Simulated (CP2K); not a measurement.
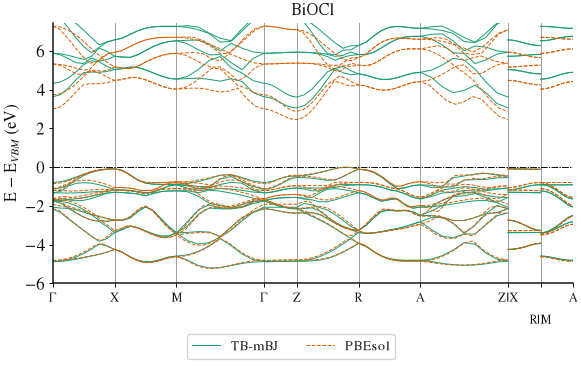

Band structures of BiOCl, space group P4/nmm (No. 129), 6 atoms in the cell (a = 3.886 Å, c = 7.349 Å (tetragonal axes)), by two methods on the same cell. Each is counted from its own valence-band top.

Q: What changes from one method to the other?

A: TB-mBJ gives a gap of 3.06 eV along the path and PBEsol gives a gap of 2.46 eV along the path.

Settings. TB-mBJ: POTENTIAL_UZH Bi GTH-PBE-q5, Cl GTH-PBE-q7, O GTH-PBE-q6; TZVP-MOLOPT-PBE-GTH basis, no spin polarisation, no spin-orbit coupling, 7×7×4 k mesh, Fermi-Dirac smearing of 0.05 eV (CP2K). PBEsol: POTENTIAL_UZH Bi GTH-PBE-q5, Cl GTH-PBE-q7, O GTH-PBE-q6; TZVP-MOLOPT-PBE-GTH basis, no spin polarisation, no spin-orbit coupling, 7×7×4 k mesh, Fermi-Dirac smearing of 0.05 eV (CP2K 2026.2).

The potentials were made for another functional. The basis of atomic orbitals isn't converged, which shifts gaps and empty levels. Spin-orbit coupling is left out, which matters for Bi. TB-mBJ: this is a model potential without an energy functional, so only levels have meaning.

Wall-clock times with 6 atoms in the input: PBEsol band structure, 14 s; TB-mBJ band structure, 35 s. They ran on 4 MPI ranks of Intel Xeon 6975P-C (Granite Rapids). Launch command: `OMP_NUM_THREADS=1 mpirun -n 4 cp2k.psmp -i biclo_bands.inp -o biclo_bands.out`. This isn't a like-for-like benchmark. The hosts were shared with other jobs.
